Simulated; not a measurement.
Given this structure:

```yaml
crystal:
  lattice:
    - [3.18518, 0.00000, 0.00000]
    - [-1.59259, 2.75844, 0.00000]
    - [0.00000, 0.00000, 22.31499]
  atoms:
    - { symbol: Mo, position: [0.00000, 0.00000, 0.00022] }
    - { symbol: S, position: [0.33333, 0.66667, 0.26353] }
    - { symbol: S, position: [0.66667, 0.33333, 0.07024] }
    - { symbol: Mo, position: [0.66667, 0.33333, 0.33356] }
    - { symbol: S, position: [0.00000, 0.00000, 0.59687] }
    - { symbol: S, position: [0.33333, 0.66667, 0.40358] }
    - { symbol: Mo, position: [0.33333, 0.66667, 0.66689] }
    - { symbol: S, position: [0.66667, 0.33333, 0.93020] }
    - { symbol: S, position: [0.00000, 0.00000, 0.73691] }
```

Interpret the file: composition, symmetry and coordination.

Answer. The material is MoS2. The structure has R3m (No. 160) symmetry and a rhombohedral (trigonal R) lattice. Atoms per cell: 9 (3 Mo, 6 S). Mo is linked to six S in a trigonal prismatic arrangement at 2.41 Å. S is linked to three Mo in a trigonal pyramidal arrangement at 2.41 Å. Some metal-metal contacts may not be counted. The contacts within bonding distance build MoS2 layers parallel to (001).

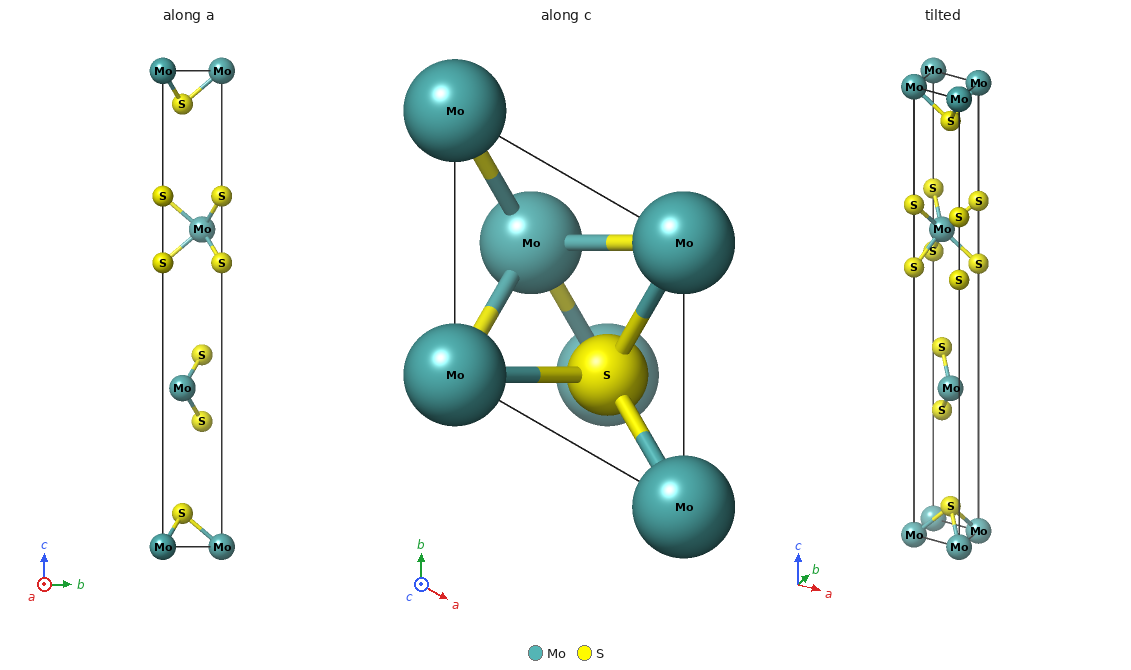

We look at a ball-and-stick model of the crystal along the a axis, along the c axis and slightly off an axis. The parallelepiped is the conventional unit cell. Colours: molybdenum teal, sulfur yellow.

Source of the structure: a structure listed in the Materials Project. Earlier steps of the study, as a rule a relaxation of our own, may have changed the cell and positions, so they can lie some per cent off the listed ones. A calculation with the program used it as input.

A run of the PBE single point behind this (39 atoms in its input) took 65 s on 4 threads of AMD EPYC (Zen 3), with a peak memory of 2 GiB. Command: `dft run input.yaml --threads 4 --pin off --max-ram 10240MiB --backend cpu --events-out ev --progress --plain --runs-dir out`. The host was shared, so the time is rough. The program was a development build.
